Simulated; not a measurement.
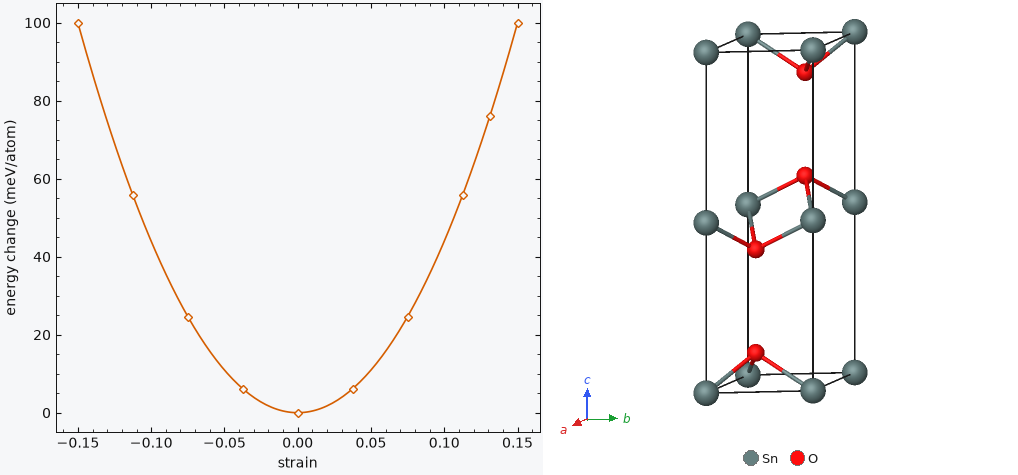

Method: homogeneous strain of a crystal along one Voigt pattern with engineering shear, fractional coordinates fixed, by plane-wave density functional theory with PAW datasets, free energies less that of the undisturbed cell; scalar-relativistic. Level: PBE with D3(BJ), no spin polarisation.

wave cutoff 420 eV; k mesh 12×12×4; occupations Gaussian; smearing width 0.05 eV; k shift (0, 0, 0) (mesh steps); start relaxed; strain pattern (0, 0, 0, 0, 0, 1) (xx yy zz yz xz xy with engineering shear).

Structure:
```xyz
6
Lattice="3.2116 0.0000 0.0000 -1.6058 2.7813 0.0000 0.0000 0.0000 10.3428" Properties=species:S:1:pos:R:3 pbc="T T T"
Sn    0.0000    0.0000    5.1714
Sn    0.0000    0.0000    0.0000
O     1.6058    0.9271    4.1564
O     1.6058    0.9271    1.0150
O     0.0000    1.8542    6.1863
O     0.0000    1.8542    9.3278
```

Caption: Energy change against strain for SnO₂, space group P6_3/mmc (No. 194). The cell is drawn beside the plot.

The points at strain −0.1125, −0.0375, 0.075 and 0.15 follow from computed ones by symmetry.

The energy rises on both sides of the starting structure, which is therefore a minimum along this path. The energy change is 99.91 meV/atom at strain −0.1500 and 99.91 meV/atom at 0.1500; the lowest computed point is at strain 0.0000 (0.00 meV/atom), and no other minimum shows.

Timing: 6 of the runs behind this (PBE+D3(BJ) single point; inputs of 6 atoms) took 11 to 42 s of wall time each (median 30 s), on one thread of Arm Neoverse V1. Launch command: `dft run input.yaml --threads 1 --pin off --max-ram 2560MiB --backend cpu --events-out ev --progress --plain --runs-dir out`. The hosts were shared, and the program was a development build.
